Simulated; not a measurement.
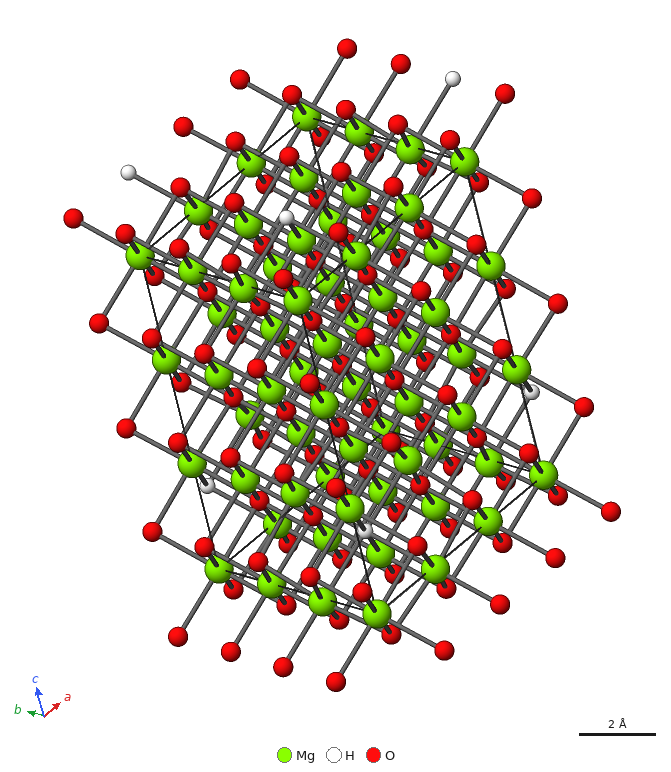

Ball-and-stick representation of a periodic structure, projected slightly off an axis. The simulation cell is outlined; an atom on or near a face, edge or corner is repeated at each equivalent position. A few atoms beyond the faces are included.

The composition is Mg27HO26.

Question: Which atoms are bonded to O?

Answer: Six Mg in an octahedral arrangement at about 2.0 to 2.1 Å.

Question: What does the coordination shell of H look like?

Answer: Each H has six Mg in an octahedral arrangement at about 2.2 Å.

Question: How do the bonded atoms link up through the crystal?

Answer: The bonds build a three-dimensional framework.

The structure was taken from a structure as deposited in the Crystallography Open Database, repeated into a supercell with a point defect put in. The atoms were relaxed in a fixed cell with the program, DFT, PBE, plane-wave PAW, scalar-relativistic.

At this level of theory the cell isn't at rest (compressed, at 6 GPa), so its distances can differ from those at equilibrium, the more so the softer the solid.

Run time: the run behind this (54 atoms in its input) took 3.1 min (wall time) on one thread of Arm Neoverse V2. Command: `dft run input.yaml --threads 1 --pin off --max-ram 3072MiB --backend cpu --events-out ev --progress --plain --runs-dir out`. The host was shared, so the time is rough. The program was a development build.
